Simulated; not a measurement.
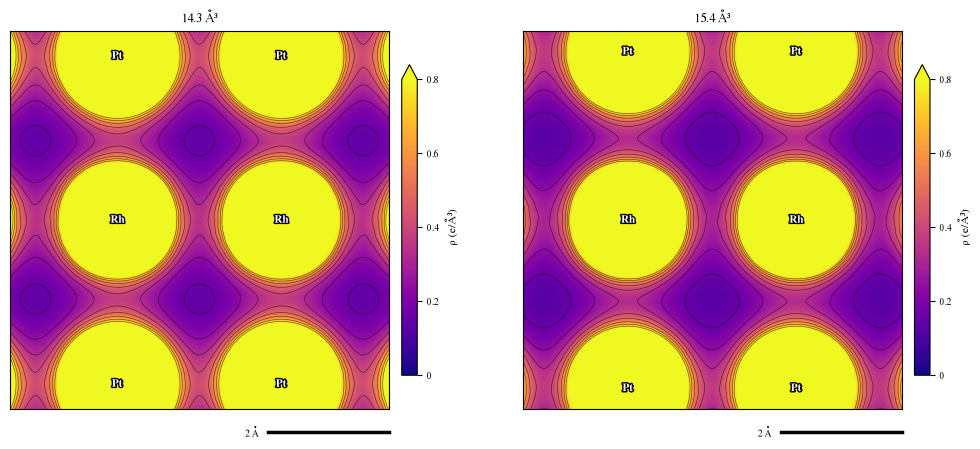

PtRh. The valence pseudo-density of cells scaled evenly to different volumes (given per atom above each panel), on the (110) plane of each (indices in the axes of the cell below), at one length scale and on one colour scale.

A structure from a database of computed crystals, not necessarily the ambient phase.

These are results of an electronic-structure code, Kohn-Sham DFT of a periodic cell, HSE06, built-in PAW, not measurements.

Core electrons are frozen (PAW), and the valence fields are smoothed inside the atomic spheres.

The largest cell:

```
CELL_PARAMETERS angstrom
2.79427 0.00000 0.00000
-1.39714 0.80664 4.56403
1.39714 -2.41991 0.00000
ATOMIC_POSITIONS crystal
Pt 0.00000 0.00000 0.00000
Rh 0.50000 0.50000 0.50000
```

| volume (Å³/atom) | Rh–Rh contact in the plane (Å) | ρ at its midpoint (e/Å³) | pressure (GPa) | 
| --- | --- | --- | --- |
| 14.27 | 2.722 | 0.338 | 0.3 | 
| 14.85 | 2.759 | ? | ? | 
| 15.43 | 2.794 | 0.294 | −17.9 | 

What values belong in the row with question marks?

Answer. Over the known rows ln ρ falls by 1.94 per Å of Rh–Rh distance (the line through the two), which gives 0.315 e/Å³ at 2.759 Å; the calculation gives 0.315 e/Å³. For the pressure, a straight line in volume between the neighbouring rows gives −8.8 GPa; the calculation gives −10.0, lower because pressure rises ever faster on compression.

Run times: 3 timed runs behind this (HSE06 single point; inputs of 2 atoms) took 19 to 22 s of wall time each, on one NVIDIA H100 GPU, with 2 threads of AMD EPYC 7R13 (Zen 3). The hosts were shared, and the program was a development build.
